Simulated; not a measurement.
Single-point calculation of Al16O25 (charge −1) (part 3 of 3)

Continued. System: Al16O25 (defect cell, 41 atoms in the cell, total charge −1). Method: DFT PBE, scalar-relativistic, plane waves, PAW, spin-polarised; cutoff 420 eV, 3×3×3 k-mesh, Gaussian smearing of 0.05 eV, collinear spins. The structure derives from an entry of the Crystallography Open Database.

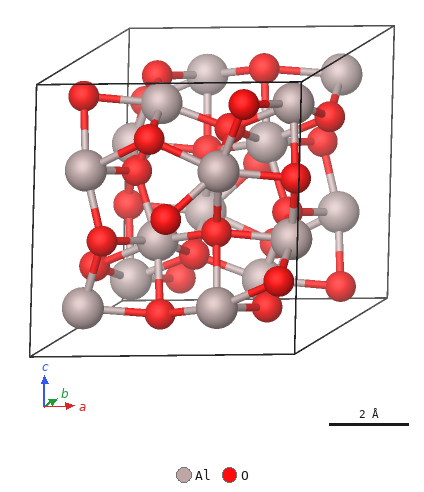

**Figure 1.** The structure (ball-and-stick view of the cell of the calculation, seen slightly off an axis). An atom can appear more than once, as a periodic image.

Output, continued
```
--- Per-component energies (eV) ---
  E_band       = 346.511808
  E_kinetic    = 4948.990318
  E_local      = -8132.659135  (includes V_loc(G=0)·N_el)
  E_nonlocal   = 1352.750647
  E_hartree    = 3027.458752
  E_xc         = -2543.393456
  E_vxc        = -2902.634542  (∫ρ·V_xc dr)
  E_paw        = -11450.189649  (= ΣΔE_a)
  E_vpaw       = -974.917058  (= ΣTr[D̂ρ^β])
  E_aug_tail   = 0.063321  (compensation charges beyond the density's cutoff)
  E_ewald      = -10029.597472
  E_smearing   = -0.000000  (= −TS)
  E_closure    = -0.000000  (closes the sum)
  E_deformation_potential = -19.004169  (in the stress; not in F)
  Σ components = -22826.576674   (vs F -22826.576674, Δ=0.00e0)
--- Forces (eV/Å), atoms counted from 1 ---
  atom   1  Al    -0.91135350     0.25175470     0.16652273
  atom   2  Al     0.86084978     0.46964072    -0.14089013
  atom   3  Al     0.00956653     0.02742407    -0.16057595
  atom   4  Al     0.08439897    -1.21271320     0.02477190
  atom   5  Al    -0.26431683     0.23741496     0.26969380
  atom   6  Al     0.57529556     0.00987303     0.40118514
  atom   7  Al     0.14463647     0.02531617    -2.31553145
  atom   8  Al    -0.33279266    -0.47530167     0.41913625
  atom   9  Al    -0.08445313     1.21017166    -0.02310646
  atom  10  Al    -0.01121575    -0.03031473     0.15847310
  atom  11  Al    -0.86085363    -0.46737316     0.14351723
  atom  12  Al     0.91279358    -0.25164713    -0.16619278
  atom  13  Al     0.33196334     0.47643605    -0.41974615
  atom  14  Al    -0.14273953    -0.02425884     2.31165847
  atom  15  Al    -0.57569473    -0.01058183    -0.39990916
  atom  16  Al     0.26513225    -0.24188401    -0.27116099
  atom  17  O      0.21745748    -0.11658597     0.00361037
  atom  18  O     -1.31115857    -1.08616421    -1.26959748
  atom  19  O     -0.10259375     0.01931157     0.29360387
  atom  20  O      0.08745739     0.29672258    -0.05470226
  atom  21  O      0.80177841    -0.19532151    -0.44274351
  atom  22  O     -0.24231629    -0.14944046     0.13544692
  atom  23  O     -0.03028321    -0.10331082     0.23357325
  atom  24  O      0.03678390     0.32143231     0.01858833
  atom  25  O      0.28872934    -0.07063717     0.07480554
  atom  26  O     -0.33828205    -0.17040571     0.04701790
  atom  27  O     -0.00426866     0.02419651     0.23913976
  atom  28  O     -0.72401393     1.36640092    -1.13914835
  atom  29  O     -0.08823291    -0.29695986     0.05475170
  atom  30  O      0.10498133    -0.01841684    -0.29278741
  atom  31  O      1.31594382     1.08644328     1.27100428
  atom  32  O     -0.22104456     0.11921359    -0.00396471
  atom  33  O     -0.03669554    -0.32210373    -0.01894177
  atom  34  O      0.02991082     0.10613398    -0.23382300
  atom  35  O      0.24311473     0.14857447    -0.13593507
  atom  36  O     -0.80570540     0.19602640     0.44603679
  atom  37  O      0.72402238    -1.36603484     1.14168571
  atom  38  O      0.00273625    -0.02533848    -0.23998305
  atom  39  O      0.33932256     0.17111735    -0.04760622
  atom  40  O     -0.28740321     0.07323837    -0.07271552
  atom  41  O     -0.00146376    -0.00204820    -0.00516140
  max |Σ_I F_I| component: 6.71e-6 eV/Å
--- Band table (eV; the first three rows and the last of 28) ---
  k-point 0 ↑: bands = ["-11.4001", "-10.2399", "-10.1834", "-10.1454", "-9.6110", "-9.5711", "-9.5561", "-9.3674", "-9.2951", "-9.2720", "-9.1816", "-9.1155", "-9.0572", "-9.0501", "-8.8670", "-8.8245", "-8.6861", "-8.6712", "-8.4776", "-8.4698", "-8.2062", "-8.1836", "-8.0908", "-8.0522", "-6.1079", "1.0021", "1.7244", "1.7406", "1.9338", "1.9626", "2.1250", "2.1463", "2.2166", "2.4353", "2.4414", "3.0254", "3.0694", "3.0924", "3.2900", "3.3502", "3.4113", "3.4346", "3.4661", "3.4827", "3.7037", "3.7201", "3.7508", "4.0435", "4.0452", "4.1049", "4.1123", "4.1181", "4.1777", "4.6060", "4.6192", "4.6580", "4.7423", "4.9184", "5.3482", "5.3689", "5.4111", "5.4482", "5.5449", "5.7203", "5.8999", "6.0164", "6.2366", "6.2714", "6.3543", "6.4610", "6.4760", "6.5024", "6.5555", "6.5643", "6.5938", "6.5986", "6.6026", "6.6066", "6.7214", "6.7353", "6.7903", "6.8107", "6.8111", "7.0223", "7.1965", "7.2623", "7.2992", "7.3379", "7.3797", "7.4133", "7.5577", "7.7561", "7.8782", "7.9115", "7.9248", "7.9387", "7.9776", "9.7957", "10.1015", "11.1841", "14.3220", "17.2296", "17.4830", "17.5032", "17.5703", "17.6438", "17.6633", "17.8792", "18.0629", "18.0892", "18.2248", "18.4544", "18.4834", "18.5427", "18.8295", "18.8559", "18.8764", "19.2556", "19.3067", "19.3309", "19.3896", "19.3957", "19.4156", "19.6514", "19.6516", "19.6758", "20.2071", "20.3414", "20.3623", "20.3704", "20.3853", "20.6077", "20.7671", "20.8156", "20.8193", "20.8547", "21.2173", "21.2388", "21.3322", "21.4160", "21.4326", "21.5936"]
  k-point 1 ↑: bands = ["-11.2157", "-10.7001", "-10.0750", "-10.0441", "-9.6812", "-9.6624", "-9.4769", "-9.4466", "-9.2692", "-9.2452", "-9.2153", "-9.1321", "-9.0091", "-8.9872", "-8.8107", "-8.7683", "-8.6910", "-8.6620", "-8.5372", "-8.4004", "-8.2279", "-8.1822", "-8.0588", "-8.0305", "-6.1215", "1.2525", "1.6121", "1.8356", "1.8658", "1.9203", "2.0437", "2.1897", "2.2068", "2.3578", "2.7032", "2.7973", "2.8974", "2.9397", "2.9527", "3.0501", "3.0903", "3.1820", "3.3286", "3.4595", "3.7060", "3.7567", "3.9042", "3.9483", "3.9764", "4.1750", "4.3736", "4.4070", "4.5600", "4.6831", "4.8705", "4.9484", "5.1305", "5.2183", "5.3377", "5.4940", "5.5420", "5.5798", "5.6270", "5.7662", "5.9028", "5.9402", "5.9928", "6.1239", "6.2206", "6.2965", "6.3190", "6.3506", "6.4535", "6.5653", "6.5789", "6.6359", "6.6637", "6.7622", "6.7991", "6.8569", "6.8733", "6.9277", "6.9528", "7.0831", "7.1710", "7.1876", "7.2462", "7.2528", "7.2850", "7.4371", "7.5052", "7.5772", "7.6741", "7.7016", "7.8207", "7.9162", "8.0018", "9.8630", "10.0666", "11.1645", "15.0905", "16.5936", "17.5859", "17.6275", "17.7408", "17.8296", "17.8997", "17.9958", "18.0512", "18.0627", "18.1592", "18.2060", "18.3324", "18.5086", "18.5578", "18.7271", "18.8726", "19.0180", "19.1289", "19.1970", "19.3468", "19.3674", "19.4520", "19.5515", "19.7425", "19.8086", "19.9490", "20.0080", "20.2167", "20.3959", "20.5803", "20.7071", "20.7901", "20.9204", "21.1776", "21.2533", "21.2593", "21.4262", "21.4788", "21.5322", "21.6362", "21.7320"]
  k-point 2 ↑: bands = ["-11.2158", "-10.6971", "-10.1054", "-10.0190", "-9.7118", "-9.6323", "-9.4781", "-9.4458", "-9.2723", "-9.2285", "-9.2120", "-9.1266", "-9.0224", "-8.9949", "-8.8125", "-8.7556", "-8.6752", "-8.6706", "-8.5131", "-8.4418", "-8.2769", "-8.1543", "-8.0690", "-7.9969", "-6.1230", "1.2478", "1.6109", "1.8292", "1.8495", "1.9310", "2.0491", "2.1798", "2.2310", "2.3540", "2.6881", "2.8422", "2.8901", "2.9586", "3.0002", "3.0309", "3.0612", "3.1825", "3.2957", "3.4384", "3.7018", "3.7472", "3.8791", "3.9656", "3.9742", "4.2575", "4.3773", "4.4072", "4.5719", "4.6486", "4.8449", "4.9779", "5.1321", "5.1816", "5.3647", "5.4643", "5.5367", "5.6059", "5.6501", "5.7834", "5.8302", "5.9363", "5.9912", "6.1177", "6.2051", "6.2686", "6.3341", "6.3922", "6.4737", "6.5432", "6.5831", "6.6328", "6.6743", "6.7590", "6.8223", "6.8336", "6.8620", "6.9382", "6.9703", "7.0856", "7.1622", "7.1739", "7.2049", "7.2427", "7.2827", "7.4627", "7.5318", "7.6324", "7.6880", "7.7175", "7.8169", "7.8571", "7.9869", "9.8468", "10.1131", "11.1474", "15.0873", "16.5913", "17.5935", "17.6249", "17.7371", "17.8279", "17.8850", "17.9744", "18.0495", "18.0689", "18.1750", "18.2192", "18.3313", "18.5060", "18.5594", "18.7090", "18.8737", "19.0233", "19.1320", "19.1776", "19.3567", "19.3835", "19.4492", "19.5786", "19.7625", "19.8072", "19.9470", "20.0268", "20.2035", "20.3775", "20.5646", "20.7117", "20.7865", "20.9108", "21.1820", "21.2390", "21.2704", "21.4147", "21.4773", "21.5554", "21.6588", "21.7324"]
  k-point 13 ↓: bands = ["-10.8357", "-10.4637", "-10.3471", "-10.3348", "-10.0563", "-9.8688", "-9.8555", "-9.4945", "-9.0010", "-8.9793", "-8.9311", "-8.9037", "-8.8572", "-8.8335", "-8.7761", "-8.7370", "-8.6982", "-8.6460", "-8.5448", "-8.3222", "-8.1596", "-8.0968", "-8.0372", "-7.9994", "-5.2353", "1.3037", "1.6029", "1.6587", "1.7230", "1.7625", "1.7867", "2.0389", "2.1558", "2.4471", "2.5172", "2.5873", "2.7798", "2.8232", "2.9315", "3.0242", "3.4063", "3.5789", "3.7732", "3.8137", "3.8376", "3.8991", "4.0092", "4.0531", "4.0987", "4.3362", "4.5104", "4.5523", "4.7331", "4.7820", "4.8465", "4.9106", "5.1594", "5.3240", "5.4093", "5.5434", "5.5685", "5.6457", "5.7225", "5.7660", "5.8309", "5.9166", "5.9259", "6.0404", "6.0580", "6.1235", "6.2373", "6.3888", "6.4686", "6.5076", "6.5542", "6.6038", "6.6612", "6.6814", "6.8145", "6.8812", "6.9274", "7.0002", "7.0517", "7.1191", "7.1928", "7.2511", "7.2955", "7.3842", "7.4671", "7.5377", "7.5750", "7.6239", "7.6809", "7.7126", "7.8068", "7.9062", "7.9649", "10.1921", "11.5277", "11.9081", "16.2274", "16.8747", "17.0401", "17.2421", "17.4083", "17.6441", "17.7073", "17.7915", "17.9117", "18.0459", "18.1363", "18.1632", "18.3136", "18.4942", "18.8062", "18.8347", "18.9533", "18.9676", "19.1991", "19.3081", "19.4181", "19.5157", "19.7388", "19.8692", "19.9004", "20.1092", "20.1576", "20.2018", "20.3324", "20.4370", "20.5209", "20.7087", "20.8376", "20.9318", "21.0422", "21.1354", "21.2210", "21.3125", "21.3575", "21.4529", "21.4791", "21.6113"]
--- Löwdin populations: 41 sites ---
  site symbol       q [e]    m [muB]
     0     Al      1.7195    -0.0027
     1     Al      1.7186    -0.0020
     2     Al      1.7256     0.0001
     3     Al      1.7164    -0.0005
     4     Al      1.7196     0.0017
     5     Al      1.7223    -0.0003
     6     Al      1.7290    -0.0104
     7     Al      1.7219     0.0009
     8     Al      1.7164    -0.0005
     9     Al      1.7256     0.0001
    10     Al      1.7186    -0.0020
    11     Al      1.7195    -0.0027
    12     Al      1.7219     0.0009
    13     Al      1.7290    -0.0104
    14     Al      1.7223    -0.0003
    15     Al      1.7196     0.0017
    16      O      6.8099     0.0012
    17      O      6.7964     0.0230
    18      O      6.8083    -0.0001
    19      O      6.8059     0.0025
    20      O      6.7786     0.0775
    21      O      6.8061     0.0004
    22      O      6.8080     0.0007
    23      O      6.8095     0.0011
    24      O      6.8062     0.0003
    25      O      6.8100    -0.0000
    26      O      6.8085     0.0006
    27      O      6.7962     0.0260
    28      O      6.8059     0.0025
    29      O      6.8083    -0.0001
    30      O      6.7963     0.0231
    31      O      6.8099     0.0012
    32      O      6.8095     0.0011
    33      O      6.8080     0.0007
    34      O      6.8061     0.0004
    35      O      6.7785     0.0778
    36      O      6.7962     0.0261
    37      O      6.8085     0.0006
    38      O      6.8100    -0.0000
    39      O      6.8062     0.0003
    40      O      6.5595     0.7614
  spilling = 0.008081 (of n_electrons = 199.000000)
--- Bader charges: 41 sites ---
  site symbol  charge [e]  shift [e]    m [muB]
     0     Al      2.5455     0.0018    -0.0005
     1     Al      2.5457     0.0018    -0.0004
     2     Al      2.5454     0.0019     0.0001
     3     Al      2.5465     0.0018     0.0001
     4     Al      2.5465     0.0020     0.0011
     5     Al      2.5458     0.0020    -0.0001
     6     Al      2.5562     0.0018    -0.0026
     7     Al      2.5462     0.0020     0.0007
     8     Al      2.5465     0.0018     0.0001
     9     Al      2.5454     0.0019     0.0001
    10     Al      2.5457     0.0018    -0.0004
    11     Al      2.5455     0.0018    -0.0005
    12     Al      2.5461     0.0020     0.0007
    13     Al      2.5562     0.0018    -0.0026
    14     Al      2.5458     0.0020    -0.0001
    15     Al      2.5465     0.0020     0.0011
    16      O     -1.7095     0.0013     0.0017
    17      O     -1.6724     0.0012     0.0233
    18      O     -1.7081     0.0012    -0.0002
    19      O     -1.7076     0.0012     0.0034
    20      O     -1.6426     0.0012     0.0813
    21      O     -1.7092     0.0012     0.0003
    22      O     -1.7076     0.0012     0.0008
    23      O     -1.7094     0.0013     0.0013
    24      O     -1.7089     0.0012     0.0002
    25      O     -1.7101     0.0013     0.0000
    26      O     -1.7079     0.0012     0.0009
    27      O     -1.6708     0.0012     0.0274
    28      O     -1.7076     0.0012     0.0034
    29      O     -1.7081     0.0012    -0.0002
    30      O     -1.6722     0.0012     0.0234
    31      O     -1.7095     0.0013     0.0017
    32      O     -1.7095     0.0013     0.0013
    33      O     -1.7076     0.0012     0.0008
    34      O     -1.7092     0.0012     0.0003
    35      O     -1.6423     0.0012     0.0816
    36      O     -1.6707     0.0012     0.0275
    37      O     -1.7079     0.0012     0.0009
    38      O     -1.7101     0.0013     0.0000
    39      O     -1.7089     0.0012     0.0002
    40      O     -1.0276     0.0007     0.7217
  estimated error of the sums over rays = 4.5e-4 e
```

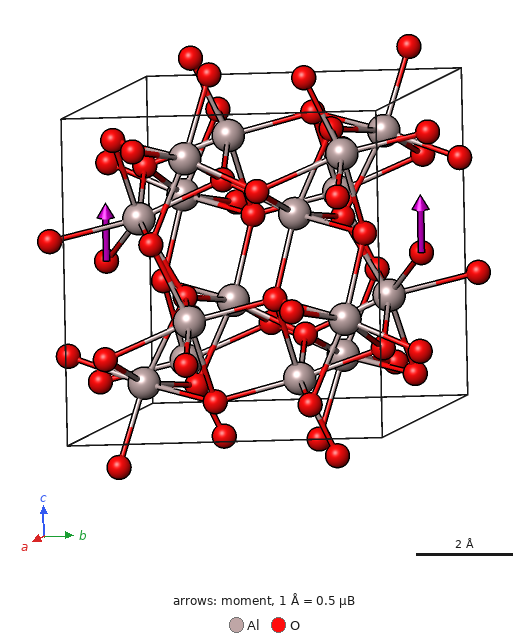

**Figure 2.** Magnetic moments of the sites as pink arrows (ball-and-stick view of the cell of the calculation, seen slightly off an axis; bonded neighbours outside the cell are drawn too); small moments hardly show. The run is collinear, so the axis drawn is arbitrary. Site moments: O41 (0.63 μB); O21, O36 (0.07 μB). They are counted near the atoms and needn't add up to the moment of the cell. Atoms are counted from 1 in the order of the input.

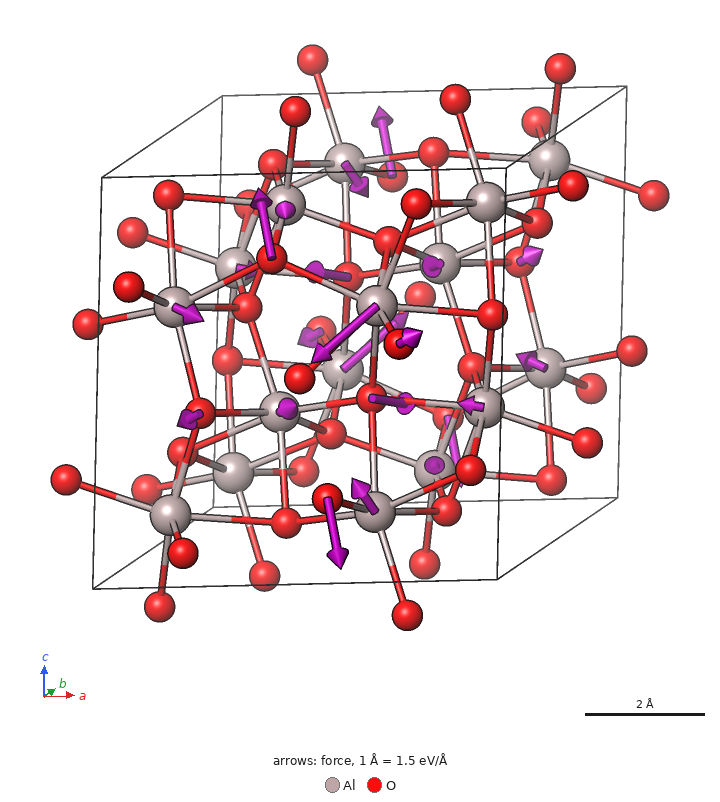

**Figure 3.** Forces on the atoms as pink arrows (ball-and-stick view of the cell of the calculation, seen slightly off an axis; bonded neighbours outside the cell are drawn too); the smallest are left out. The largest act on Al7, Al14 (2.32 eV/Å); O31 (2.13 eV/Å); O18 (2.12 eV/Å); O28, O37 (1.92 eV/Å), among others. Atoms are counted from 1 in the order of the input and aren't labelled in the picture. The geometry is not a stationary point of this energy.

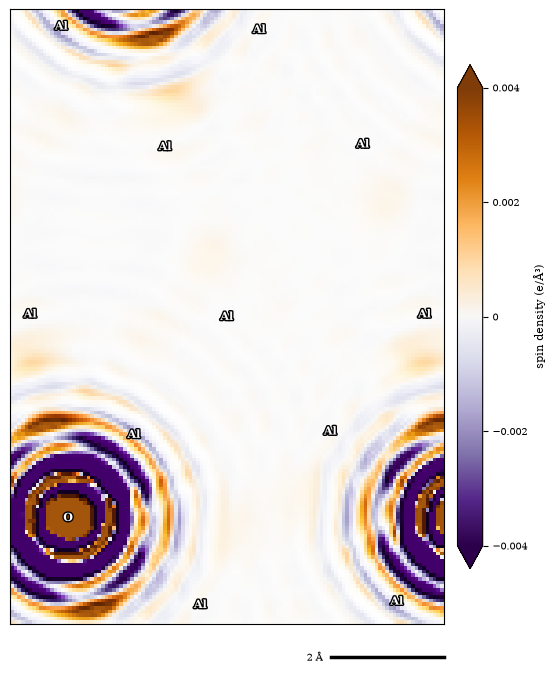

**Figure 4.** Spin density (up minus down) on the (11̄0) plane of the calculation cell. The largest spin moments sit on O: +0.6 μB in one cell of 41 atoms. The cell of the calculation (41 atoms) carries 1.0 μB net. The plotted fields are those of the smooth pseudo-waves, so they aren't physical inside the PAW spheres.

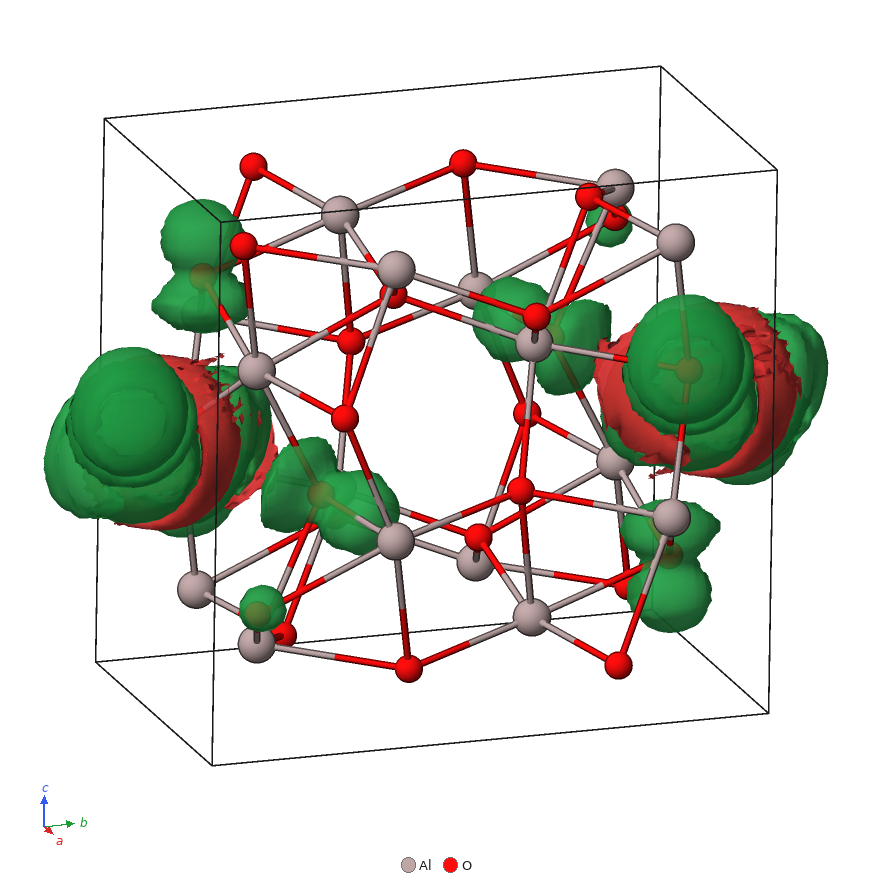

**Figure 5.** Isosurfaces of the magnetisation density (up minus down) at +0.005 (green) and −0.005 e/Å³ (red), seen slightly off an axis. Sticks mark near contacts. The outline is the calculation cell. The largest spin moments sit on O: +0.6 μB in one cell of 41 atoms. The cell of the calculation (41 atoms) carries 1.0 μB net.

Timing: the run behind this (41 atoms in its input) needed 4.2 min (wall time) on 4 threads of Arm Neoverse V2, with a peak memory of 1.8 GiB. The command was `dft run input.yaml --threads 4 --pin off --max-ram 10240MiB --backend cpu --events-out ev --progress --plain --runs-dir out`. The host was shared, so the time is rough. The program was a development build.
